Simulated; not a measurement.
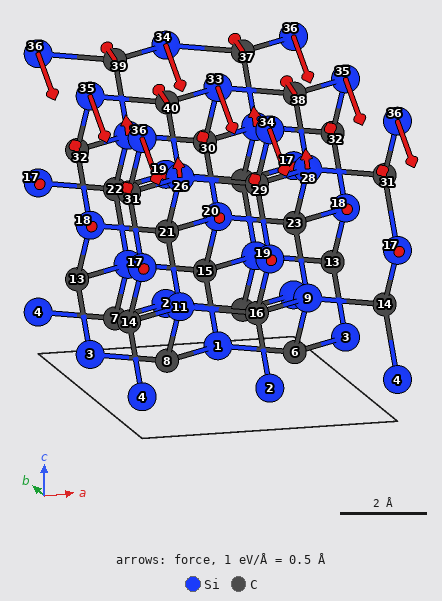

Starting geometry of a slab of composition SiC (cut from the F-43m phase) with the computed forces as red arrows. A ball-and-stick model of the cell of the calculation, outlined in the plane, without the vacuum (origin shifted), seen slightly off an axis.

Case: clean slab, lower planes held. The slab is the (1 1 0) face of SiC. 16 atoms are held fixed.

Method: DFT PBE, scalar-relativistic, plane waves, PAW. Settings: plane-wave cutoff 420 eV; k-point mesh 3 × 2 × 1; occupations gaussian; smearing width 0.05 eV; no spin polarisation; dipole correction; atoms relaxed in a fixed cell; force threshold 0.03 eV/Å; at most 70 steps.

Is this structure relaxed? If not, where do the atoms go?

It isn't relaxed: the largest force vector, on Si atoms, is 3.28 eV/Å. The final displacements follow the starting forces only in part (cosine between the two patterns 0.81). The largest moves, 0.35 Å, are those of Si atoms. By element the largest moves are Si 0.35 Å, C 0.03 Å. The lattice vectors keep their values. Near-neighbour distances that change, for instance: Si–Si 3.097 → 2.794 Å, C–Si 1.896 → 1.784 Å, C–Si 1.896 → 1.944 Å, C–Si 1.896 → 1.858 Å. Among the angles between lasting bonds that change: Si–C–Si 109.5° → 97.9°, Si–C–Si 109.5° → 120.5°, C–Si–C 109.5° → 120.5°. After 4 accepted moves (5 points after the start) the energy has fallen by 2.635 eV per cell of the calculation. The largest force component left free by the constraints goes from 2.9 to 0.016 eV/Å. 1 step only repeated the SCF at the same geometry. Cost: 2.8 min on 4 threads of Arm Neoverse V1, on a shared host, peak memory 2.2 GiB.
